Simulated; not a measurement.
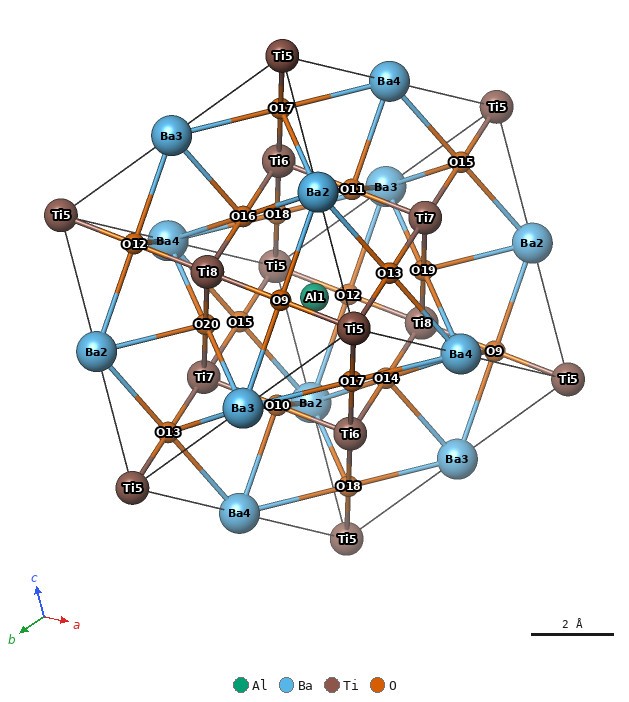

Fig. 1: The structure as given in the input (ball-and-stick view of the cell of the calculation, seen at an oblique angle; atoms are numbered from 1 in the order of the input).

**Geometry relaxation of Ba3Ti4AlO12 (charge +1) (part 1 of 3)**

The run: geometry relaxation of Ba3Ti4AlO12 (defect cell, 20 atoms in the cell, total charge +1). Method and program: DFT, PBE, plane-wave PAW, default files, scalar-relativistic, no spin polarisation.

The structure derives from an entry of the Crystallography Open Database. It belongs to a series of runs on one base structure; here: Al on a Ba site, charge +1, ions relaxed. Figures and captions count atoms from 1; the log counts them from 0 in places.

## Log
```
Warning: output.stress: scf.convergence.dr2_threshold = 1e-7 eV (the SCF's general default) is looser than the 2e-9 eV advised for a printed stress (1e-10 eV for each atom of the cell: 20). What an SCF threshold leaves in a stress goes as its square root, and in the free energy as the threshold itself, and one threshold admits the most on a small cell: of the crystals measured, under no hybrid functional and no lock of the moments, on runs that ended without the residual-converged pass, on stresses that held no estimate of that error, the worst erred by over 100 MPa in a component at 1e-7 eV an atom and by under 5 at 1e-10. Every solve of this run answers to scf.convergence.dr2_threshold, and the tensor of one is reported: a single SCF on the reported geometry and on this run's grids (its basis.xc_grid and basis.ecutrho_ratio typed), with scf.convergence.dr2_threshold at 2e-9 eV or tighter, prints it and tightens no other solve. Else set scf.convergence.dr2_threshold to 2e-9 eV or tighter. The threshold is an SCF's pass mark: one that does not reach it within its budget of iterations ends unconverged, or closes short of it on a stop that the run arms, and scf.convergence.dr2_threshold's page says what that costs each kind of run
Ba: output.efg is read without spin–orbit coupling, which moves field gradients at and beside such atoms by some per cent and up to a factor of two; PAW files take it under magnetization.noncollinear and magnetization.spin_orbit
Engine: dft, aarch64-unknown-linux-gnu
Pseudopotentials: kind: paw
Pseudopotential: Al, paw, valence charge 3, recommended cutoff 420 eV (normal), Al.paw
Pseudopotential: Ba, paw, valence charge 10, recommended cutoff 420 eV (normal), Ba.paw
Pseudopotential: Ti, paw, valence charge 12, recommended cutoff 420 eV (normal), Ti.paw
Pseudopotential: O, paw, valence charge 6, recommended cutoff 420 eV (normal), O.paw
Functional definition: PBE
  parameter kappa = 0.804
  parameter beta = 0.06672455060314922
  exchange = pbe_x(kappa = kappa, mu = beta*pi^2/3)
  correlation = pbe_c(beta = beta)
Crystal: 20 atoms, lattice volume = 257.154 Å³
Basis set: ecut = 420 eV, 5017 PW (Γ), exchange–correlation on 96×96×96 points (8 copies of the dense FFT grid, shifted against one another)
Bands: 96, of which v1, the nominal top of the filled ones, is band 76 counted from 1 (75 counted from 0)
Symmetry: 48 space group operations
Space group: Im-3m (ITA 229), of the structure as read, at distance tolerance 6.4e-5 Å
k-points: 4 of 27
Non-local potential: Al, projectors of the file, l = 0: 2, l = 1: 2, l = 2: 1
Non-local potential: Ba, projectors of the file, l = 0: 3, l = 1: 2, l = 2: 2, l = 3: 2
Non-local potential: Ti, projectors of the file, l = 0: 3, l = 1: 2, l = 2: 3, l = 3: 1
Non-local potential: O, projectors of the file, l = 0: 2, l = 1: 2, l = 2: 1
PAW form: soft (Blöchl's): semilocal exchange-correlation on the pseudo side does not see the compensation charge
PAW one-centre angular grid: Al, 110 points (default); XC on 64 Gauss nodes
PAW one-centre angular grid: Ba, 194 points (default); XC on 64 Gauss nodes
PAW one-centre angular grid: Ti, 590 points (default); XC on 64 Gauss nodes
PAW one-centre angular grid: O, 110 points (default); XC on 64 Gauss nodes
Initial density: superposition of atomic densities (neutral atoms scaled as one to the charged cell's electrons: chi_scale 0, normalization atom), corrected by the library's trained network
Initial wavefunctions: pseudopotential atomic-orbital guess
Functional: x = pbe(κ = 0.804, μ = 0.2195149727645171), c = pbe(β = 0.06672455060314922)
SCF iter   1: F=—  HF=-35230.772285 eV  |F-HF|=—  |Δ(HF+E_count)|=         —  Δρ=2.14e-2  dr2=3.13e0  ethr=1.77e-3  ⟨swp⟩=5.8  Hψ=1550  notcnv=0  defer=1
preconditioner: auto → Resta (q_TF=auto, 2.499 Å⁻¹)  ε∞=6.5  [insulator: Δε(μ)=0.974 eV  Ē_g=10.785 eV  σ=0.010 eV  W_gap=1.00  n_scr=78 (ndim 8)  ℏωp=25.4 eV  f_vac=0.000  D(μ)=0.00/eV (n_scr^D=0)  ε∞_Penn≈6.5]
SCF iter   2: F=—  HF=-35230.188022 eV  |F-HF|=—  |Δ(HF+E_count)|=   5.84e-1  Δρ=1.16e-2  dr2=1.14e0  ethr=1.77e-3  ⟨swp⟩=2.0  Hψ=460  notcnv=0  defer=62
SCF iter   3: F=—  HF=-35229.877119 eV  |F-HF|=—  |Δ(HF+E_count)|=   3.11e-1  Δρ=1.97e-3  dr2=1.52e-2  ethr=7.53e-4  ⟨swp⟩=2.0  Hψ=476  notcnv=0  defer=64
SCF iter   4: F=—  HF=-35229.871404 eV  |F-HF|=—  |Δ(HF+E_count)|=   5.72e-3  Δρ=5.34e-4  dr2=7.97e-4  ethr=1.00e-5  ⟨swp⟩=2.8  Hψ=779  notcnv=0  defer=58
SCF iter   5: F=—  HF=-35229.871124 eV  |F-HF|=—  |Δ(HF+E_count)|=   2.80e-4  Δρ=1.43e-4  dr2=7.96e-5  ethr=5.25e-7  ⟨swp⟩=2.0  Hψ=552  notcnv=0  defer=58
SCF iter   6: F=-35229.871102 eV  HF=-35229.871102 eV  |F-HF|=8.00e-7  |Δ(HF+E_count)|=   2.17e-5  Δρ=2.81e-5  dr2=3.31e-6  ethr=1.48e-8  ⟨swp⟩=10.8  Hψ=3407  notcnv=0
SCF 1 converged in 6 iterations: F = -35229.871102 eV  dr2 = 3.31e-6
  greatest PAW one-centre occupation: 0.999 electrons in one spin orbital (limit 2), on the Ti atom at site 6 (counted from 0), in its partial waves of l = 0
relax step   1: F+E_penalty+E_count = -35229.87110169 eV  Δ(F+E_penalty+E_count) = +0.000e0 eV  max|allowed force component| = 4.080e-1 eV/Å  Δτ_max = 0.0000 Å  (6 SCF iters, dr2 threshold 2.25e-5 eV, accepted)
Initial density: handed on by an earlier stage of this run
Initial wavefunctions: those handed on with the density
iter 1 solved again at ethr=4.15e-5 eV; its pass at ethr=3.10e-3 eV (dr2=6.31e-2 eV) is discarded
SCF iter   1: F=—  HF=-35230.061819 eV  |F-HF|=—  |Δ(HF+E_count)|=         —  Δρ=6.41e-3  dr2=6.57e-2  ethr=4.15e-5  ⟨swp⟩=2.0  Hψ=1238  notcnv=0  defer=56
preconditioner: auto → Resta (q_TF=auto, 2.499 Å⁻¹)  ε∞=6.3  [insulator: Δε(μ)=0.403 eV  Ē_g=11.033 eV  σ=0.010 eV  W_gap=1.00  n_scr=78 (ndim 8)  ℏωp=25.4 eV  f_vac=0.000  D(μ)=0.00/eV (n_scr^D=0)  ε∞_Penn≈6.3]
SCF iter   2: F=—  HF=-35230.057000 eV  |F-HF|=—  |Δ(HF+E_count)|=   4.82e-3  Δρ=3.45e-3  dr2=2.31e-2  ethr=4.15e-5  ⟨swp⟩=2.0  Hψ=362  notcnv=0  defer=56
SCF iter   3: F=—  HF=-35230.053853 eV  |F-HF|=—  |Δ(HF+E_count)|=   3.15e-3  Δρ=5.75e-4  dr2=1.55e-3  ethr=1.52e-5  ⟨swp⟩=2.5  Hψ=494  notcnv=0  defer=58
SCF iter   4: F=—  HF=-35230.053089 eV  |F-HF|=—  |Δ(HF+E_count)|=   7.64e-4  Δρ=2.11e-4  dr2=5.94e-5  ethr=1.02e-6  ⟨swp⟩=2.0  Hψ=474  notcnv=0  defer=58
iter 5 did not close the SCF: its close was put off for the readings that it lacked (scf_convergence_deferred on its scf_iter line)
SCF iter   5: F=-35230.053090 eV  HF=-35230.053089 eV  |F-HF|=5.79e-7  |Δ(HF+E_count)|=   3.64e-7  Δρ=2.41e-5  dr2=1.16e-6  ethr=3.91e-8  ⟨swp⟩=2.5  Hψ=625  notcnv=0  defer=58
SCF iter   6: F=-35230.053090 eV  HF=-35230.053090 eV  |F-HF|=1.77e-8  |Δ(HF+E_count)|=   6.36e-7  Δρ=5.89e-6  dr2=1.30e-7  ethr=7.62e-10  ⟨swp⟩=8.0  Hψ=2638  notcnv=0
SCF 2 converged in 6 iterations: F = -35230.053090 eV  dr2 = 1.30e-7
relax step   2: F+E_penalty+E_count = -35230.05309005 eV  Δ(F+E_penalty+E_count) = -1.820e-1 eV  max|allowed force component| = 1.838e-1 eV/Å  Δτ_max = 0.0922 Å  (6 SCF iters, dr2 threshold 1.04e-5 eV, accepted)
SCF iter   1: F=—  HF=-35230.096771 eV  |F-HF|=—  |Δ(HF+E_count)|=         —  Δρ=1.86e-3  dr2=3.44e-3  ethr=4.02e-5  ⟨swp⟩=4.2  Hψ=778  notcnv=0  defer=58
preconditioner: auto → Resta (q_TF=auto, 2.499 Å⁻¹)  ε∞=6.3  [insulator: Δε(μ)=0.138 eV  Ē_g=11.006 eV  σ=0.010 eV  W_gap=1.00  n_scr=78 (ndim 8)  ℏωp=25.4 eV  f_vac=0.000  D(μ)=0.04/eV (n_scr^D=0)  ε∞_Penn≈6.3]
SCF iter   2: F=—  HF=-35230.096795 eV  |F-HF|=—  |Δ(HF+E_count)|=   2.42e-5  Δρ=1.01e-3  dr2=1.24e-3  ethr=2.26e-6  ⟨swp⟩=1.8  Hψ=447  notcnv=0  defer=58
SCF iter   3: F=—  HF=-35230.096361 eV  |F-HF|=—  |Δ(HF+E_count)|=   4.33e-4  Δρ=1.48e-4  dr2=6.54e-5  ethr=8.14e-7  ⟨swp⟩=2.0  Hψ=461  notcnv=0  defer=58
SCF iter   4: F=—  HF=-35230.096347 eV  |F-HF|=—  |Δ(HF+E_count)|=   1.41e-5  Δρ=5.92e-5  dr2=5.67e-6  ethr=4.30e-8  ⟨swp⟩=2.0  Hψ=453  notcnv=0  defer=58
iter 5 did not close the SCF: its close was put off for the readings that it lacked (scf_convergence_deferred on its scf_iter line)
SCF iter   5: F=-35230.096347 eV  HF=-35230.096347 eV  |F-HF|=2.72e-8  |Δ(HF+E_count)|=   5.40e-7  Δρ=9.30e-6  dr2=1.21e-7  ethr=3.73e-9  ⟨swp⟩=2.0  Hψ=525  notcnv=0  defer=58
SCF iter   6: F=-35230.096347 eV  HF=-35230.096347 eV  |F-HF|=5.02e-10  |Δ(HF+E_count)|=   4.65e-8  Δρ=2.55e-6  dr2=8.36e-9  ethr=7.98e-11  ⟨swp⟩=7.0  Hψ=2271  notcnv=0
SCF 3 converged in 6 iterations: F = -35230.096347 eV  dr2 = 8.36e-9
  greatest PAW one-centre occupation: 0.999 electrons in one spin orbital (limit 2), on the Ti atom at site 7 (counted from 0), in its partial waves of l = 0
relax step   3: F+E_penalty+E_count = -35230.09634682 eV  Δ(F+E_penalty+E_count) = -4.326e-2 eV  max|allowed force component| = 2.316e-3 eV/Å  Δτ_max = 0.0281 Å  (6 SCF iters, dr2 threshold 2.11e-6 eV, accepted)
iter 1 solved again at ethr=9.21e-12 eV; its pass at ethr=3.10e-3 eV (dr2=1.40e-8 eV) is discarded
SCF iter   1: F=—  HF=-35230.096497 eV  |F-HF|=—  |Δ(HF+E_count)|=         —  Δρ=3.35e-6  dr2=1.34e-8  ethr=9.21e-12  ⟨swp⟩=2.5  Hψ=1118  notcnv=0  defer=58
preconditioner: auto → Resta (q_TF=auto, 2.499 Å⁻¹)  ε∞=6.3  [insulator: Δε(μ)=0.157 eV  Ē_g=11.003 eV  σ=0.010 eV  W_gap=1.00  n_scr=78 (ndim 8)  ℏωp=25.4 eV  f_vac=0.000  D(μ)=0.01/eV (n_scr^D=0)  ε∞_Penn≈6.3]
SCF iter   2: F=—  HF=-35230.096347 eV  |F-HF|=—  |Δ(HF+E_count)|=   1.50e-4  Δρ=1.49e-6  dr2=3.74e-9  ethr=8.80e-12  ⟨swp⟩=6.0  Hψ=2468  notcnv=0
iter 3 did not close the SCF: its close was put off for the readings that it lacked (scf_convergence_deferred on its scf_iter line)
SCF iter   3: F=-35230.096347 eV  HF=-35230.096347 eV  |F-HF|=9.46e-10  |Δ(HF+E_count)|=   1.58e-9  Δρ=7.39e-7  dr2=1.22e-9  ethr=2.46e-12  ⟨swp⟩=2.5  Hψ=557  notcnv=0  defer=58
iter 4 did not close the SCF: its close was put off for the readings that it lacked (scf_convergence_deferred on its scf_iter line)
SCF iter   4: F=-35230.096347 eV  HF=-35230.096347 eV  |F-HF|=4.37e-11  |Δ(HF+E_count)|=   1.10e-9  Δρ=1.59e-7  dr2=1.00e-10  ethr=1.00e-12  ⟨swp⟩=2.0  Hψ=548  notcnv=0  defer=58
iter 5 did not close the SCF: its close was put off for the readings that it lacked (scf_convergence_deferred on its scf_iter line)
SCF iter   5: F=-35230.096347 eV  HF=-35230.096347 eV  |F-HF|=0.00e0  |Δ(HF+E_count)|=  6.55e-11  Δρ=4.95e-8  dr2=5.24e-12  ethr=1.00e-12  ⟨swp⟩=1.0  Hψ=326  notcnv=0  defer=58
iter 6 did not close the SCF: its close was put off for the readings that it lacked (scf_convergence_deferred on its scf_iter line)
SCF iter   6: F=-35230.096347 eV  HF=-35230.096347 eV  |F-HF|=7.28e-12  |Δ(HF+E_count)|=    0.00e0  Δρ=2.52e-8  dr2=7.30e-13  ethr=1.00e-12  ⟨swp⟩=1.0  Hψ=326  notcnv=0  defer=58
SCF iter   7: F=-35230.096347 eV  HF=-35230.096347 eV  |F-HF|=7.28e-12  |Δ(HF+E_count)|=  7.28e-12  Δρ=8.71e-9  dr2=8.93e-14  ethr=1.00e-12  ⟨swp⟩=3.0  Hψ=1326  notcnv=0
SCF 4 converged in 7 iterations: F = -35230.096347 eV  dr2 = 8.93e-14
  greatest PAW one-centre occupation: 0.999 electrons in one spin orbital (limit 2), on the Ti atom at site 5 (counted from 0), in its partial waves of l = 0
relax step   4: F+E_penalty+E_count = -35230.09634682 eV  Δ(F+E_penalty+E_count) = -1.404e-9 eV  max|allowed force component| = 2.318e-3 eV/Å  Δτ_max = 0.0000 Å  (7 SCF iters, accepted)
```

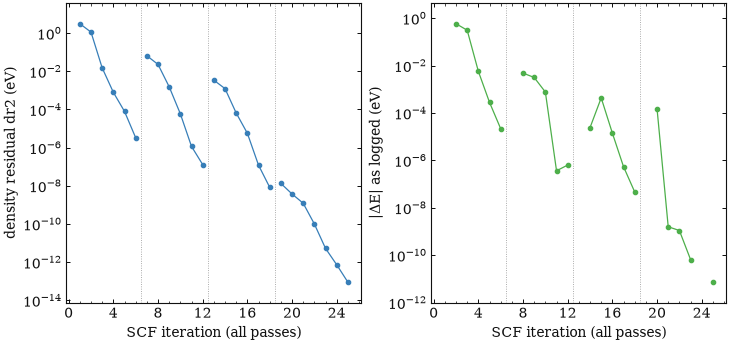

Fig. 2: Convergence of the self-consistent field: density residual dr2 and size of the energy change against the SCF iteration. The dotted lines part the SCF passes of the relaxation: geometry steps, rejected trials and re-solves on a re-selected basis. The passes take 6, 6, 6 and 7 iterations.

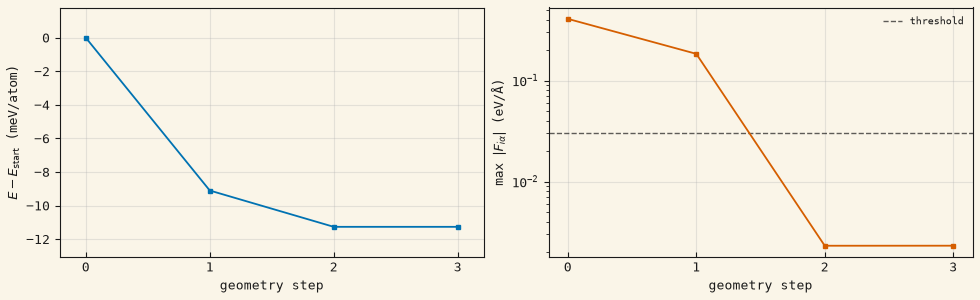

Fig. 3: Progress of the relaxation, step by step (the first geometry is step 0 here and step 1 in the log).

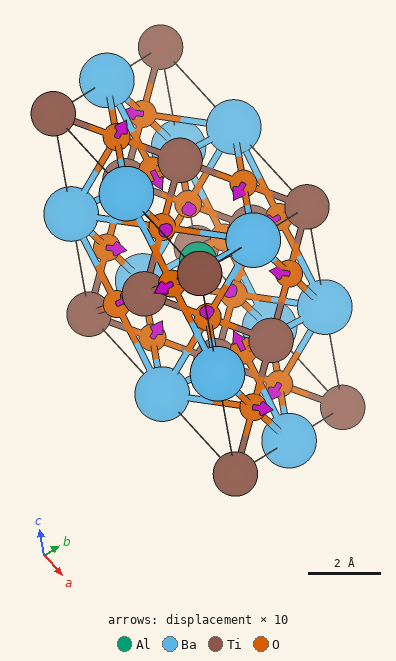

Fig. 4: The starting structure with the displacements as pink arrows, magnified 10 times (ball-and-stick view of the cell of the calculation, seen slightly off an axis). The largest moves, 0.064 Å, are those of 12 atoms (O9, O10, O11, O12 and others). Ba and Ti and Al stay in place. The lattice vectors keep their values. Among the contacts that change: Ba2–O17 2.833 → 2.897 Å. Among the angles that change: Ti7–O20–Ti8 180.0° → 176.3°, O10–Ti7–O13 90.0° → 92.6°, O10–Ti7–O15 90.0° → 87.4°. After 3 geometry steps the energy has fallen by 11.3 meV per atom. The largest force component goes from 0.41 to 0.0023 eV/Å. (Atoms are counted from 1 in the order of the input.)

```
NSCF: frozen V_eff on 4 k-points
the band table was solved once a step of the walk had ended and its energy, with any forces and stress, was formed, with the checks that follow a solve (1814 applications of the Hamiltonian). They found nothing against the state; the energy, forces and stress were not computed again (output.eigenvalues in the input reference)
SCF converged after 7 iterations
Free energy (F): -35230.096347 eV
Harris-Foulkes:  -35230.096347 eV  (|F-HF|=7.28e-12)
Internal energy: -35230.096334 eV  (E = F + TS)
E sigma→0 (E₀):  -35230.096340 eV
Entropy (-TS):   -0.000013 eV (-0.001 meV/atom)
Fermi energy:    9.316701 eV
--- Per-component energies (eV) ---
  E_band       = -704.902935
  E_kinetic    = 3694.269533
  E_local      = -8897.747147  (includes V_loc(G=0)·N_el)
  E_nonlocal   = 759.719487
  E_hartree    = 3493.657666
  E_xc         = -1818.518209
  E_vxc        = -2052.979535  (∫ρ·V_xc dr)
  E_paw        = -22212.797152  (= ΣΔE_a)
  E_vpaw       = -1195.510035  (= ΣTr[D̂ρ^β])
  E_aug_tail   = 0.029451  (compensation charges beyond the density's cutoff)
  E_ewald      = -10248.709963
  E_smearing   = -0.000013  (= −TS)
  E_closure    = 0.000000  (closes the sum)
  E_deformation_potential = 19.862781  (in the stress; not in F)
  Σ components = -35230.096347   (vs F -35230.096347, Δ=0.00e0)
```

Cost: the run behind this (20 atoms in its input) took 39 s on one thread of Arm Neoverse V1, with a peak memory of 0.67 GiB. Command: `dft run input.yaml --threads 1 --pin off --max-ram 3072MiB --backend cpu --events-out ev --progress --plain --runs-dir out`. The host was shared, and the program was a development build.
